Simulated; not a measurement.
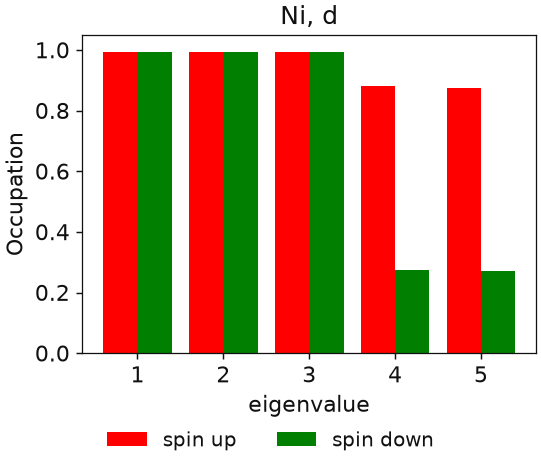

Eigenvalues of the local occupation matrix of the d shell (Löwdin-orthogonalised atomic projectors).

System: NiAg$_{2}$O$_{2}$, space group R-3m (No. 166), 10 atoms in the cell.

DFT with PBE, PAW plane waves, Ueff = 3.52 eV on Ni d, spin-polarised, 7×7×4 k mesh, 420 eV cutoff.

How many states of the shell are filled, counting eigenvalues over 0.6?

Counting eigenvalues over 0.6 as filled, Ni has 8 filled d states (d⁸), 5 up and 3 down; the eigenvalues sum to 8.3. The small eigenvalues come from mixing with neighbours' orbitals.

Timing: the run behind this (10 atoms in its input) needed 2.3 min of wall time on 2 threads (processor not recorded). The program was a development build.
